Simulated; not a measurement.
Given this structure:

```xyz
12
Lattice="6.8486 0.0000 0.0000 0.0000 6.8486 0.0000 0.0000 0.0000 6.8486" Properties=species:S:1:pos:R:3 pbc="T T T"
Na    1.7121    5.1364    5.1364
Na    1.7121    1.7121    5.1364
Se    0.0000    0.0000    0.0000
Na    1.7121    1.7121    1.7121
Na    1.7121    5.1364    1.7121
Se    0.0000    3.4243    3.4243
Na    5.1364    5.1364    1.7121
Na    5.1364    1.7121    1.7121
Se    3.4243    0.0000    3.4243
Na    5.1364    1.7121    5.1364
Na    5.1364    5.1364    5.1364
Se    3.4243    3.4243    0.0000
```

**Characterise the structure given above.**

The structure is one of Na₂Se. It is face-centred cubic, space group Fm-3m (No. 225). Prototype: antifluorite. With Z = 4, the cell contains 8 Na, 4 Se. About every Na there are four Se in a tetrahedral arrangement at 2.97 Å. The Se atoms are each bonded to eight Na in a cubic arrangement at 2.97 Å. The bonds build a three-dimensional framework.

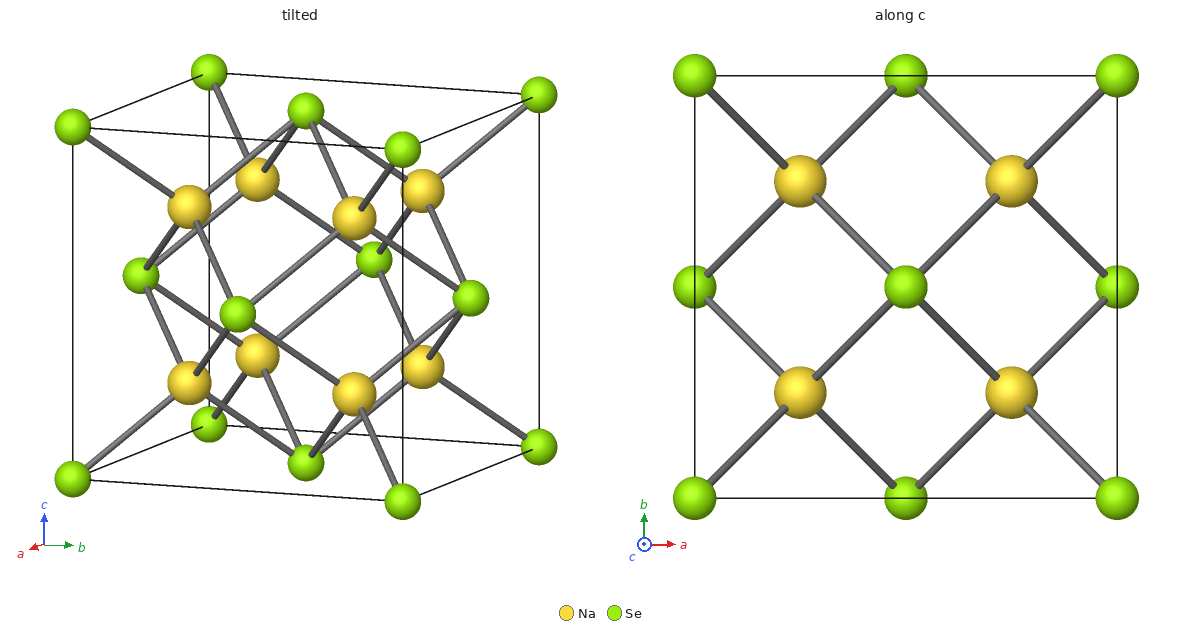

Shown here is a ball-and-stick view of the crystal, taken slightly off an axis and along the c axis. One conventional unit cell is framed, with atoms on its boundary repeated. Colours: sodium yellow, selenium green.

Starting structure: a structure as deposited in the Crystallography Open Database. Earlier steps of the study may have refined or changed the cell and positions. An electronic-structure calculation with the program was run on it.

Time and hardware: the run behind this (3 atoms in its input, 2 SCF iterations) took 35 s of wall time on one thread of Arm Neoverse V1. Launch command: `dft run input.yaml --threads 1 --pin off --max-ram 2560MiB --backend cpu --events-out ev --progress --plain --runs-dir out`. The host was shared with other jobs. The program was a development build.
